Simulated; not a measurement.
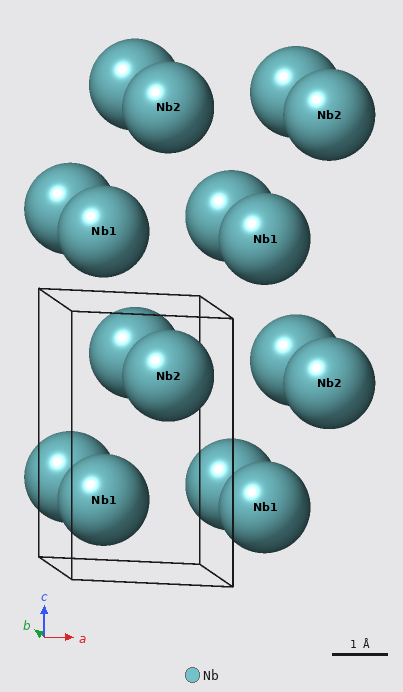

Reference structure: a symmetric starting cell of Nb (made from another compound by putting Nb in place of Zr). Style: spheres-only. Shown: the cell of the calculation, repeated 2 × 2 × 2 with one cell outlined, slightly off an axis.

Theory: DFT PBE, scalar-relativistic, plane waves, PAW. (plane-wave cutoff 420 eV; k-point mesh 15 × 15 × 8; occupations gaussian; smearing width 0.1 eV; no spin polarisation)

The variant: All lengths are scaled by +1.4 % (volume +4.1 %), the atoms keeping their fractional coordinates. No relaxation follows. The starting cell wasn't computed here and needn't be at equilibrium, so the pressure needn't be due to the change alone.

Input file:
```yaml
crystal:
  lattice:
    - [3.152496459, 0.0, 0.0]
    - [-1.5762482295, 2.7301420188, 0.0]
    - [0.0, 0.0, 5.0203923881]
  atoms:
    - { symbol: Nb, position: [0.3333333333, 0.6666666667, 0.25] }
    - { symbol: Nb, position: [0.6666666667, 0.3333333333, 0.75] }
basis:
  ecutwfc: 420
kpoints:
  mp_grid: { grid: [15, 15, 8] }
hamiltonian:
  xc: pbe
scf:
  occupations: { method: gaussian, width: 0.1 }
output:
  forces: true
  stress: true
  eigenvalues: true
  populations: true
  write_density: true
  write_potential: true
  elf: true
  volumetric_format: npy
```

Launched with:
```bash
dft run input.yaml --threads 1 --pin off --max-ram 1331MiB --backend cpu --events-out ev --progress --plain --runs-dir out
```

**What does the calculation give for the changed structure?**

The pressure is −18.1 GPa (not all of it need come from the change, since the unchanged cell can be under pressure at this level too). The principal stresses (compression positive) are −14.3 GPa along c and −19.9 GPa across it. All forces vanish by symmetry. Among the bonded contacts that change: Nb–Nb 3.110 → 3.152 Å, Nb–Nb 3.059 → 3.101 Å. The space group stays P6_3/mmc (No. 194).

The changed structure in the same view:

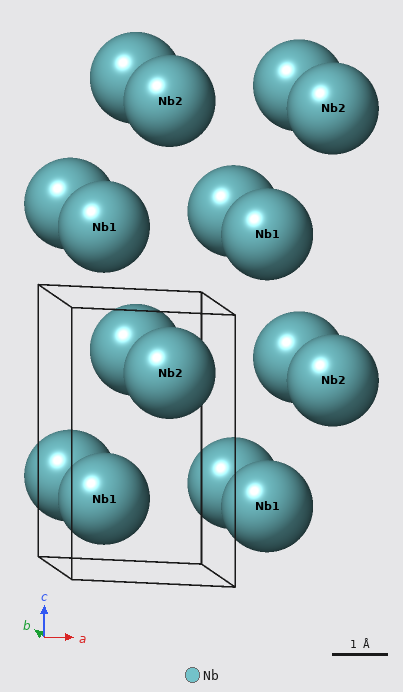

The PBE single point behind this (2 atoms in its input) took 11 s on one thread (processor not recorded). The program was a development build.
